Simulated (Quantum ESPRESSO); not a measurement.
## Single-point calculation, with input and output: NiTe$_{2}$ (part 1 of 2)

The run: single-point calculation of NiTe$_{2}$ (P-3m1, 3 atoms in the cell). Method and program: Kohn-Sham DFT of a periodic cell, PBEsol, DFT+U, PseudoDojo 0.4.1 SR PBEsol standard, no spin polarisation (Quantum ESPRESSO 7.5).

The structure derives from an entry of the Crystallography Open Database.

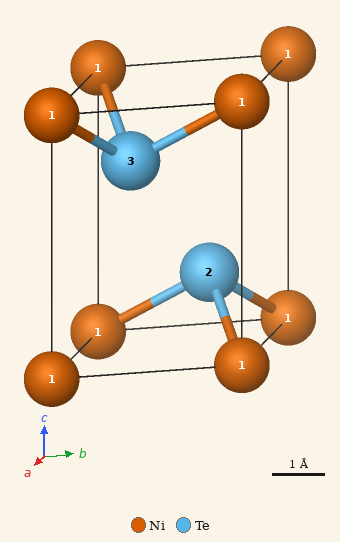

Figure 1. The structure as given in the input (ball-and-stick view of the cell of the calculation, seen slightly off an axis; atoms are numbered from 1 in the order of the input). Near neighbours in the crystal (not all of them lie inside the picture): Ni has 6 Te at 2.59 Å; Te has 3 Ni at 2.59 Å.

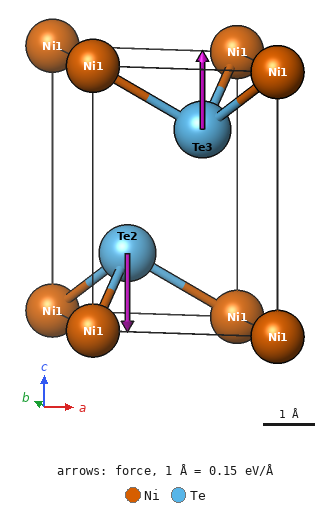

Figure 2. Forces on the atoms as pink arrows (ball-and-stick view of the cell of the calculation, seen slightly off an axis; atoms are numbered from 1 in the order of the input). The largest act on Te2, Te3 (0.24 eV/Å). 

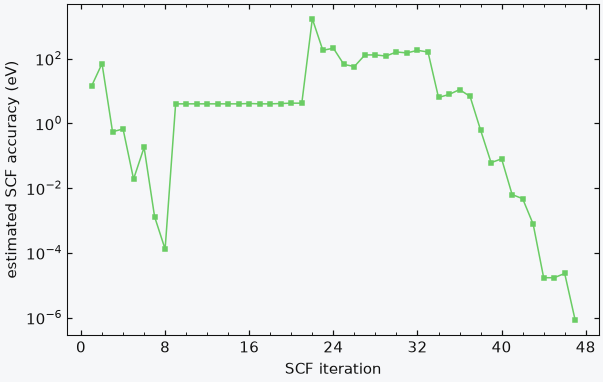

Figure 3. Convergence of the self-consistent field: estimated SCF accuracy against the iteration. The field takes 47 iterations in all.

The input and output of the run follow.

**Input file**
```
&CONTROL
  calculation = 'scf'
  prefix = 'pwscf'
  outdir = './tmp'
  pseudo_dir = './pseudo'
  tprnfor = .true.
  disk_io = 'nowf'
/
&SYSTEM
  ibrav = 0
  nat = 3
  ntyp = 2
  ecutwfc = 98
  nbnd = 37
  occupations = 'smearing'
  smearing = 'gaussian'
  degauss = 0.00367493
  nosym = .true.
  starting_ns_eigenvalue(1,1,1) = 0
  starting_ns_eigenvalue(2,1,1) = 0
  starting_ns_eigenvalue(3,1,1) = 1
  starting_ns_eigenvalue(4,1,1) = 1
  starting_ns_eigenvalue(5,1,1) = 1
/
&ELECTRONS
  conv_thr = 1.2d-07
  electron_maxstep = 120
  mixing_beta = 0.3
  mixing_ndim = 12
  mixing_fixed_ns = 8
/
ATOMIC_SPECIES
Ni    58.6934 Ni.upf
Te   127.6000 Te.upf
CELL_PARAMETERS angstrom
   3.8609975500    0.0000000000    0.0000000000
  -1.9304987800    3.3437219600    0.0000000000
   0.0000000000    0.0000000000    5.2969990700
ATOMIC_POSITIONS crystal
Ni     0.0000000000    0.0000000000    0.0000000000
Te     0.3333333333    0.6666666667    0.2500000000
Te     0.6666666667    0.3333333333    0.7500000000
K_POINTS automatic
3 3 2 0 0 0
HUBBARD {ortho-atomic}
U Ni-3d 4.0
J0 Ni-3d 0.8
```

Command:
```bash
OMP_NUM_THREADS=1 pw.x -in pw.in > pw.out
```

**Output**
```
This program is part of the open-source Quantum ESPRESSO suite
     for quantum simulation of materials; please cite
         "P. Giannozzi et al., J. Phys.:Condens. Matter 21 395502 (2009);
         "P. Giannozzi et al., J. Phys.:Condens. Matter 29 465901 (2017);
         "P. Giannozzi et al., J. Chem. Phys. 152 154105 (2020);
          URL
     in publications or presentations arising from this work. More details at

     G-vector sticks info
     --------------------
     sticks:   dense  smooth     PW     G-vecs:    dense   smooth      PW
     Sum        1417    1417    421                60423    60423    9201

     Using Slab Decomposition

     bravais-lattice index     =            0
     lattice parameter (alat)  =       7.2962  a.u.
     unit-cell volume          =     461.4835 (a.u.)^3
     number of atoms/cell      =            3
     number of atomic types    =            2
     number of electrons       =        50.00
     number of Kohn-Sham states=           37
     kinetic-energy cutoff     =      98.0000  Ry
     charge density cutoff     =     392.0000  Ry
     scf convergence threshold =      1.2E-07
     mixing beta               =       0.3000
     number of iterations used =           12  plain     mixing
     Exchange-correlation= PBESOL
                           (   1   4  10   8   0   0   0)
     Hubbard projectors: ortho-atomic
     Hubbard parameters of DFT+U (Dudarev formulation) in eV:
     U(Ni-3d) =  4.0000
     J0(Ni-3d) =  0.8000

     Internal variables: lda_plus_u =T, lda_plus_u_kind = 0

     Internal variables: orbital_resolved =F, hub_pot_fix =F, apply_U = F

     celldm(1)=   7.296228  celldm(2)=   0.000000  celldm(3)=   0.000000
     celldm(4)=   0.000000  celldm(5)=   0.000000  celldm(6)=   0.000000

     crystal axes: (cart. coord. in units of alat)
               a(1) = (   1.000000   0.000000   0.000000 )
               a(2) = (  -0.500000   0.866025   0.000000 )
               a(3) = (   0.000000   0.000000   1.371925 )

     reciprocal axes: (cart. coord. in units 2 pi/alat)
               b(1) = (  1.000000  0.577350 -0.000000 )
               b(2) = (  0.000000  1.154701  0.000000 )
               b(3) = (  0.000000 -0.000000  0.728903 )

     PseudoPot. # 1 for Ni read from file:
     Ni.upf
     Pseudo is Norm-conserving + core correction, Zval = 18.0
     Generated using ONCVPSP code by D. R. Hamann
     Using radial grid of 1356 points,  6 beta functions with:
                l(1) =   0
                l(2) =   0
                l(3) =   1
                l(4) =   1
                l(5) =   2
                l(6) =   2

     PseudoPot. # 2 for Te read from file:
     Te.upf
     Pseudo is Norm-conserving + core correction, Zval = 16.0
     Generated using ONCVPSP code by D. R. Hamann
     Using radial grid of 1294 points,  6 beta functions with:
                l(1) =   0
                l(2) =   0
                l(3) =   1
                l(4) =   1
                l(5) =   2
                l(6) =   2

     atomic species   valence    mass     pseudopotential
     Ni               18.00    58.69340     Ni( 1.00)
     Te               16.00   127.60000     Te( 1.00)

     No symmetry found

   Cartesian axes

     site n.     atom                  positions (alat units)
         1        Ni     tau(   1) = (   0.0000000   0.0000000   0.0000000  )
         2        Te     tau(   2) = (  -0.0000000   0.5773503   0.3429813  )
         3        Te     tau(   3) = (   0.5000000   0.2886751   1.0289438  )

     number of k points=    10  Gaussian smearing, width (Ry)=  0.0037
                       cart. coord. in units 2pi/alat
        k(    1) = (   0.0000000   0.0000000   0.0000000), wk =   0.1111111
        k(    2) = (   0.0000000   0.0000000  -0.3644514), wk =   0.1111111
        k(    3) = (   0.0000000   0.3849002   0.0000000), wk =   0.2222222
        k(    4) = (   0.0000000   0.3849002  -0.3644514), wk =   0.2222222
        k(    5) = (   0.3333333   0.1924501   0.0000000), wk =   0.2222222
        k(    6) = (   0.3333333   0.1924501  -0.3644514), wk =   0.2222222
        k(    7) = (   0.3333333   0.5773503   0.0000000), wk =   0.2222222
        k(    8) = (   0.3333333   0.5773503  -0.3644514), wk =   0.2222222
        k(    9) = (   0.3333333  -0.1924501   0.0000000), wk =   0.2222222
        k(   10) = (   0.3333333  -0.1924501  -0.3644514), wk =   0.2222222

     Dense  grid:    60423 G-vectors     FFT dimensions: (  45,  45,  64)

     Initial potential from superposition of free atoms

     starting charge      49.9994, renormalised to      50.0000
     Number of Hubbard iterations with fixed ns =  8

     STARTING HUBBARD OCCUPATIONS:

     =================== HUBBARD OCCUPATIONS ===================
     ------------------------ ATOM    1 ------------------------
     Tr[ns(  1)] =   8.00000
     eigenvalues:
       0.800  0.800  0.800  0.800  0.800
     eigenvectors (columns):
       1.000  0.000  0.000  0.000  0.000
       0.000  1.000  0.000  0.000  0.000
       0.000  0.000  1.000  0.000  0.000
       0.000  0.000  0.000  1.000  0.000
       0.000  0.000  0.000  0.000  1.000
     occupation matrix ns (before diag.):
       0.800  0.000  0.000  0.000  0.000
       0.000  0.800  0.000  0.000  0.000
       0.000  0.000  0.800  0.000  0.000
       0.000  0.000  0.000  0.800  0.000
       0.000  0.000  0.000  0.000  0.800

     Number of occupied Hubbard levels =    8.0000

     Atomic wfc used for Hubbard projectors are orthogonalized

     Starting wfcs are   28 randomized atomic wfcs +    9 random wfcs

     Self-consistent Calculation

     iteration #  1     ecut=    98.00 Ry     beta= 0.30
     Davidson diagonalization with overlap
     ethr =  1.00E-02,  avg # of iterations =  5.8

     =================== HUBBARD OCCUPATIONS ===================
     ------------------------ ATOM    1 ------------------------
     Tr[ns(  1)] =   9.64039
     eigenvalues:
       0.929  0.929  0.986  0.988  0.988
     eigenvectors (columns):
      -0.000 -0.000  1.000 -0.000  0.000
      -0.172  0.729 -0.000 -0.647  0.143
      -0.729 -0.172 -0.000  0.143  0.647
      -0.645 -0.152  0.000 -0.162 -0.732
      -0.152  0.645  0.000  0.732 -0.162
     occupation matrix ns (before diag.):
       0.986  0.000 -0.000 -0.000 -0.000
       0.000  0.955 -0.000 -0.000 -0.029
      -0.000 -0.000  0.955 -0.029 -0.000
      -0.000 -0.000 -0.029  0.962 -0.000
      -0.000 -0.029 -0.000 -0.000  0.962

     Number of occupied Hubbard levels =    9.6404

     WARNING!!! Modifying starting ns matrices according to input values

     =================== HUBBARD OCCUPATIONS ===================
     ------------------------ ATOM    1 ------------------------
     Tr[ns(  1)] =   6.00000
     eigenvalues:
      -0.000  0.000  1.000  1.000  1.000
     eigenvectors (columns):
       0.000  0.000  0.141  0.446 -0.884
      -0.749 -0.023  0.310 -0.541 -0.223
      -0.023  0.749  0.577  0.243  0.215
      -0.020  0.662 -0.653 -0.275 -0.243
      -0.662 -0.020 -0.351  0.612  0.252
     occupation matrix ns (before diag.):
       1.000  0.000 -0.000 -0.000  0.000
       0.000  0.439  0.000 -0.000 -0.496
      -0.000  0.000  0.439 -0.496  0.000
      -0.000 -0.000 -0.496  0.561 -0.000
       0.000 -0.496  0.000 -0.000  0.561

     Number of occupied Hubbard levels =    6.0000

     RESET ns to initial values (iter <= mixing_fixed_ns)

     total energy              =    -753.61659033 Ry
     estimated scf accuracy    <       1.04994566 Ry

     iteration #  2     ecut=    98.00 Ry     beta= 0.30
     Davidson diagonalization with overlap
     ethr =  2.10E-03,  avg # of iterations =  2.0

     RESET ns to initial values (iter <= mixing_fixed_ns)

     total energy              =    -753.19271006 Ry
     estimated scf accuracy    <       5.11588054 Ry

     iteration #  3     ecut=    98.00 Ry     beta= 0.30
     Davidson diagonalization with overlap
     ethr =  2.10E-03,  avg # of iterations =  2.0

     RESET ns to initial values (iter <= mixing_fixed_ns)

     total energy              =    -753.52051587 Ry
     estimated scf accuracy    <       0.04017032 Ry

     iteration #  4     ecut=    98.00 Ry     beta= 0.30
     Davidson diagonalization with overlap
     ethr =  8.03E-05,  avg # of iterations =  2.5

     RESET ns to initial values (iter <= mixing_fixed_ns)

     total energy              =    -753.52518402 Ry
     estimated scf accuracy    <       0.04915373 Ry

     iteration #  5     ecut=    98.00 Ry     beta= 0.30
     Davidson diagonalization with overlap
     ethr =  8.03E-05,  avg # of iterations =  1.0

     RESET ns to initial values (iter <= mixing_fixed_ns)

     total energy              =    -753.52885842 Ry
     estimated scf accuracy    <       0.00136200 Ry

     iteration #  6     ecut=    98.00 Ry     beta= 0.30
     Davidson diagonalization with overlap
     ethr =  2.72E-06,  avg # of iterations =  6.1

     RESET ns to initial values (iter <= mixing_fixed_ns)

     total energy              =    -753.52778927 Ry
     estimated scf accuracy    <       0.01347377 Ry

     iteration #  7     ecut=    98.00 Ry     beta= 0.30
     Davidson diagonalization with overlap
     ethr =  2.72E-06,  avg # of iterations =  2.0

     RESET ns to initial values (iter <= mixing_fixed_ns)

     total energy              =    -753.52883727 Ry
     estimated scf accuracy    <       0.00009512 Ry

     iteration #  8     ecut=    98.00 Ry     beta= 0.30
     Davidson diagonalization with overlap
     ethr =  1.90E-07,  avg # of iterations =  1.1

     RESET ns to initial values (iter <= mixing_fixed_ns)

     total energy              =    -753.52884432 Ry
     estimated scf accuracy    <       0.00000937 Ry

     iteration #  9     ecut=    98.00 Ry     beta= 0.30
     Davidson diagonalization with overlap
     ethr =  1.87E-08,  avg # of iterations =  2.5

     total energy              =    -753.52884524 Ry
     estimated scf accuracy    <       0.29247728 Ry

     iteration # 10     ecut=    98.00 Ry     beta= 0.30
     Davidson diagonalization with overlap
     ethr =  1.87E-08,  avg # of iterations =  1.0

     total energy              =    -753.52884723 Ry
     estimated scf accuracy    <       0.29247691 Ry

     iteration # 11     ecut=    98.00 Ry     beta= 0.30
     Davidson diagonalization with overlap
     ethr =  1.87E-08,  avg # of iterations =  1.0

     total energy              =    -753.52886285 Ry
     estimated scf accuracy    <       0.29265925 Ry

     iteration # 12     ecut=    98.00 Ry     beta= 0.30
     Davidson diagonalization with overlap
     ethr =  1.87E-08,  avg # of iterations =  2.1

     total energy              =    -753.52888998 Ry
     estimated scf accuracy    <       0.29296785 Ry

     iteration # 13     ecut=    98.00 Ry     beta= 0.30
     Davidson diagonalization with overlap
     c_bands:  1 eigenvalues not converged
     ethr =  1.87E-08,  avg # of iterations =  3.8

     total energy              =    -753.52884913 Ry
     estimated scf accuracy    <       0.29319933 Ry

     iteration # 14     ecut=    98.00 Ry     beta= 0.30
     Davidson diagonalization with overlap
     ethr =  1.87E-08,  avg # of iterations =  2.0

     total energy              =    -753.52903253 Ry
     estimated scf accuracy    <       0.29301300 Ry

     iteration # 15     ecut=    98.00 Ry     beta= 0.30
     Davidson diagonalization with overlap
     ethr =  1.87E-08,  avg # of iterations =  3.0

     total energy              =    -753.53036429 Ry
     estimated scf accuracy    <       0.29361239 Ry

     iteration # 16     ecut=    98.00 Ry     beta= 0.30
     Davidson diagonalization with overlap
     ethr =  1.87E-08,  avg # of iterations =  4.0

     total energy              =    -753.52977296 Ry
     estimated scf accuracy    <       0.29916273 Ry

     iteration # 17     ecut=    98.00 Ry     beta= 0.30
     Davidson diagonalization with overlap
     ethr =  1.87E-08,  avg # of iterations =  3.0

     total energy              =    -753.52933647 Ry
     estimated scf accuracy    <       0.29606450 Ry

     iteration # 18     ecut=    98.00 Ry     beta= 0.30
     Davidson diagonalization with overlap
     ethr =  1.87E-08,  avg # of iterations =  3.0

     total energy              =    -753.53122990 Ry
     estimated scf accuracy    <       0.29528913 Ry

     iteration # 19     ecut=    98.00 Ry     beta= 0.30
     Davidson diagonalization with overlap
     ethr =  1.87E-08,  avg # of iterations =  4.0

     total energy              =    -753.53393851 Ry
     estimated scf accuracy    <       0.29955260 Ry

     iteration # 20     ecut=    98.00 Ry     beta= 0.30
     Davidson diagonalization with overlap
     ethr =  1.87E-08,  avg # of iterations =  4.0
```

The PBEsol+U single point behind this (3 atoms in its input) took 3.8 min (wall time) on one thread of Arm Neoverse V2. The host was shared with other jobs.
